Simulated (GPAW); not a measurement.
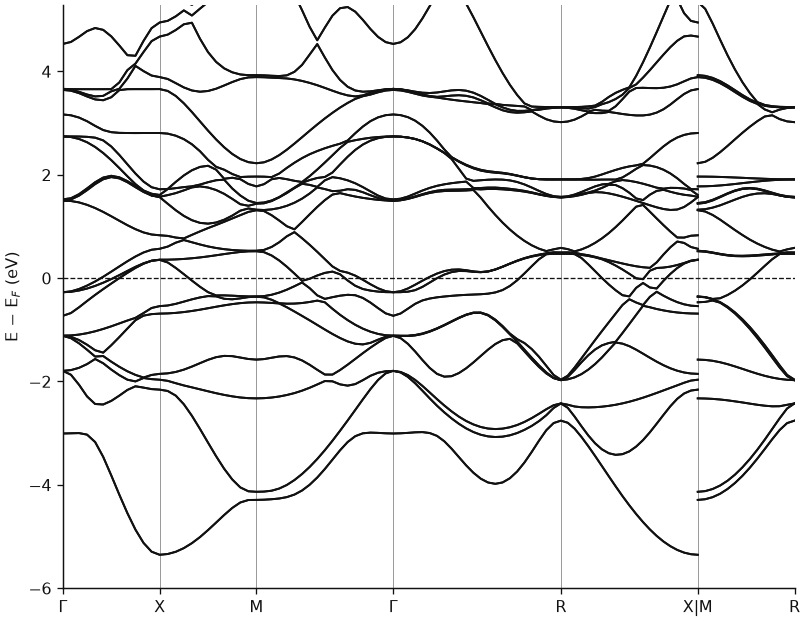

Band structure. Energies are counted from the Fermi level.

> Which Bravais lattice do the labels of the path belong to?

A simple cubic lattice: the path Γ–X–M–Γ–R–X|M–R runs through the special points of its Brillouin zone.

Calculation on Ti₃Sn, space group Pm-3m (No. 221), 4 atoms in the cell; cubic a = 4.157 Å.

Computed with GPAW: PBEsol, PAW data sets generated in the run's folder for this functional, spin-orbit coupling, no magnetisation, 7×7×7 k mesh, 600 eV cutoff, Fermi-Dirac smearing of 0.05 eV.

> Metal, semiconductor or insulator?

A metal: bands cross the Fermi level along this path.

> Which levels at X lie nearest to the Fermi level?

At X the nearest levels lie 0.54 eV below and 0.35 eV above the Fermi level.

Spin-orbit coupling was added after a scalar SCF, so levels and gaps hold it while energy, forces, pressure and moments don't. This program's spin-orbit splittings come out too wide for heavy elements. The cell is at −4 GPa in this functional. Most measured crystals of this composition in the Crystallography Open Database have another space group (No. 194). Bands are joined in order of energy, so crossings between the computed points show as kinks or gaps.

Time and hardware: the PBEsol band structure behind this (4 atoms in its input) took 2.6 min of wall time on one thread of Arm Neoverse V2. The host was shared with other jobs, which can slow a run.
